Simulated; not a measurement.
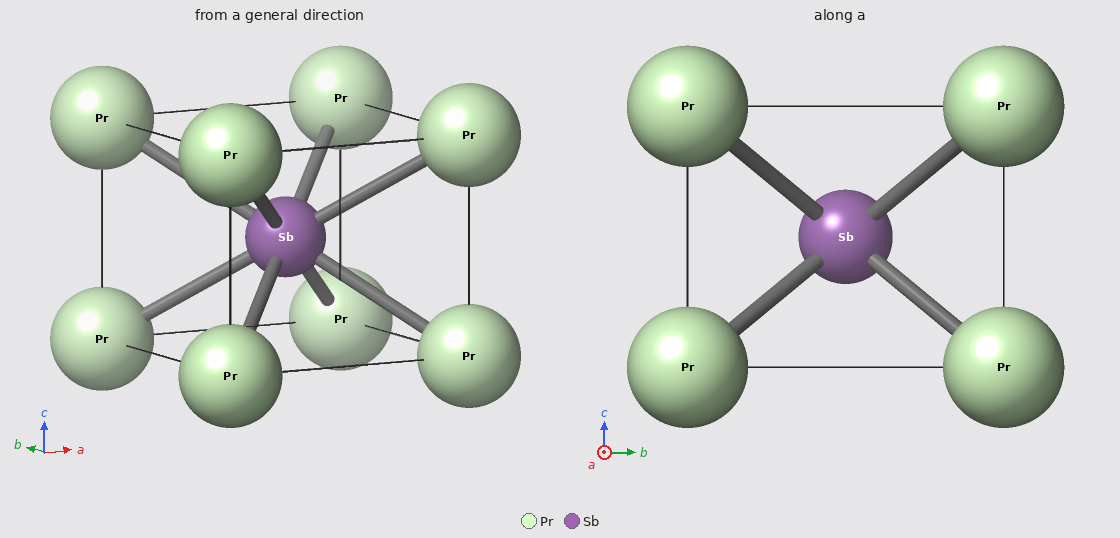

We look at a ball-and-stick model of the crystal from a general direction and along the a axis. The lines enclose the conventional unit cell; boundary atoms appear with their images.

Unit-cell dimensions: a = 3.90 Å, b = 3.90 Å, c = 3.22 Å, α = 90.00°, β = 90.00°, γ = 90.00°.

Counted as bonded: Pr–Sb up to 4.02 Å, Sb–Sb up to 3.22 Å (cut-off distances).

Work out the formula from the picture.

Answer. PrSb. The cell holds 1 Pr, 1 Sb, counting shared atoms by their share.

Give the space group.

Answer. P4/mmm (No. 123), with Pr on 1a and Sb on 1d.

Provenance: a structure as deposited in the Crystallography Open Database. The cell was then strained or its atoms displaced on purpose. An electronic-structure calculation with the program was run on it.

At this level of theory the cell isn't at rest (compressed, at 12 GPa), so its distances can differ from those at equilibrium, the more so the softer the solid.

The run behind this (2 atoms in its input) needed 2.3 min on one thread (processor not recorded). The program was a development build.
